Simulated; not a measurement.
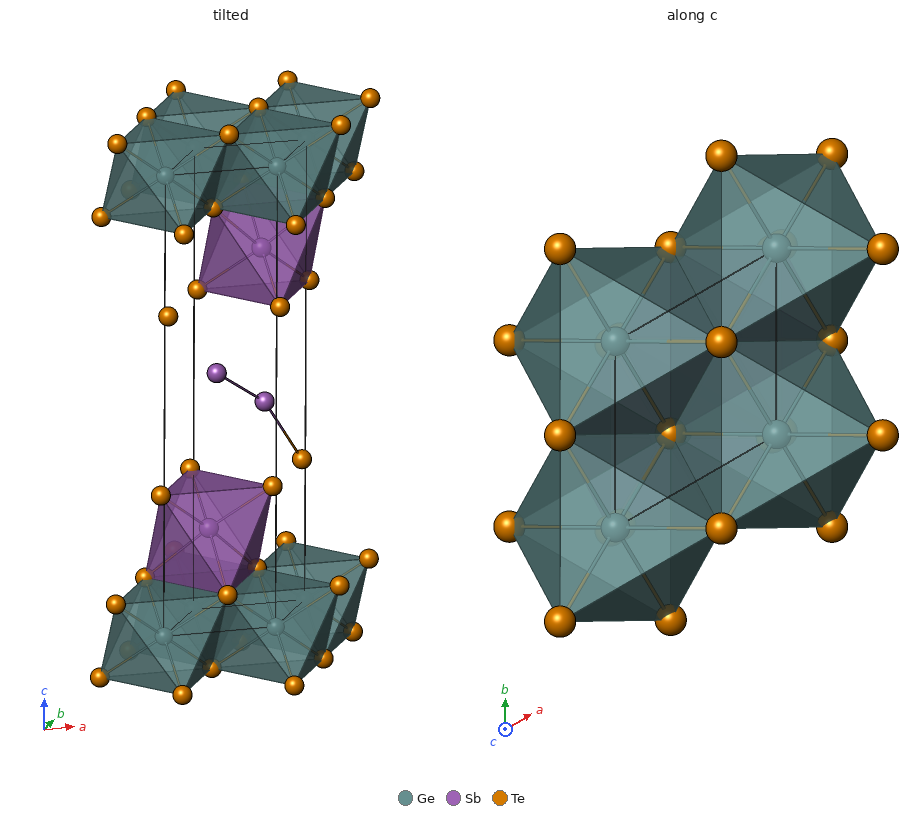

The figure gives a polyhedral picture of the atoms, viewed slightly off an axis and along the c axis. The unit cell is outlined; an atom on or near a face, edge or corner is repeated at each equivalent position. Some atoms of the next cells are drawn as well.

GeSb₄Te₄, a = 4.33 Å, b = 4.33 Å, c = 17.65 Å, α = 89.30°, β = 88.59°, γ = 60.00°.

Theory: DFT PBE, scalar-relativistic, plane waves, PAW. Numerical settings: a kinetic-energy cutoff of 420 eV, 9×9×2 k-mesh, Gaussian smearing of 0.03 eV, no spin polarisation.

### What does the calculation say: metal or gapped?

A semiconductor at this level, with a gap of 0.12 eV on the k-mesh (the true edges may lie between mesh points, so the gap can be somewhat smaller).

### Give the pressure and its sign.

The computed pressure is 0.1 GPa, close to zero.

The cell started as a structure listed in the Materials Project. The cell was then strained or its atoms displaced on purpose. An electronic-structure calculation with the program was run on it.

Timing: the PBE single point behind this (9 atoms in its input) took 32 s (wall time) on 2 threads of AMD EPYC 9R45 (Zen 5), with a peak memory of 1.5 GiB. Command: `dft run input.yaml --threads 2 --pin off --max-ram 5120MiB --backend cpu --events-out ev --progress --plain --runs-dir out`. The host was shared, and the program was a development build.
